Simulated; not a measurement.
Start from this file.

```cif
data_structure
_symmetry_space_group_name_H-M 'P 1'
_symmetry_Int_Tables_number 1
_cell_length_a 4.5005
_cell_length_b 4.5005
_cell_length_c 11.8620
_cell_angle_alpha 90.000
_cell_angle_beta 90.000
_cell_angle_gamma 120.000
_cell_volume 208.07
loop_
_atom_site_label
_atom_site_type_symbol
_atom_site_fract_x
_atom_site_fract_y
_atom_site_fract_z
_atom_site_occupancy
Bi1 Bi 0.00000 0.00000 0.23389 1
Bi2 Bi 0.66667 0.33333 0.09944 1
Bi3 Bi 0.66667 0.33333 0.56722 1
Bi4 Bi 0.33333 0.66667 0.43278 1
Bi5 Bi 0.33333 0.66667 0.90056 1
Bi6 Bi 0.00000 0.00000 0.76611 1
```

**Give a crystallographic description of this input.**

The element is bismuth. Space group R-3m (No. 166), lattice rhombohedral (trigonal R). Type of structure: α-arsenic (A7) type. The cell holds six atoms. Each Bi has three Bi in a trigonal pyramidal arrangement at 3.05 Å. The contacts within bonding distance build Bi layers parallel to (001).

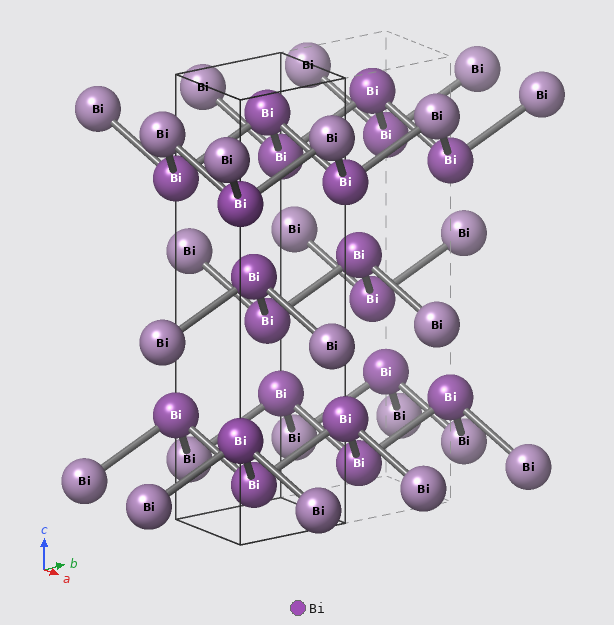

Drawn in the ball-and-stick manner and seen slightly off an axis. A block of 1×2×1 cells is shown, with one conventional unit cell in solid outline. Every bond is drawn to its end, so some atoms lie outside the box, in fainter colours. Colours: bismuth purple.

The cell started as a measured structure from the Crystallography Open Database. The cell was then strained or its atoms displaced on purpose. The program was used for an electronic-structure calculation on it.

Timing: the run behind this (2 atoms in its input) needed 73 s on one thread of Intel Xeon Platinum 8488C (Sapphire Rapids), with a peak memory of 0.81 GiB. The command was `dft run input.yaml --threads 1 --pin off --max-ram 3072MiB --backend cpu --events-out ev --progress --plain --runs-dir out`. The host was shared, so the time is rough. The program was a development build.
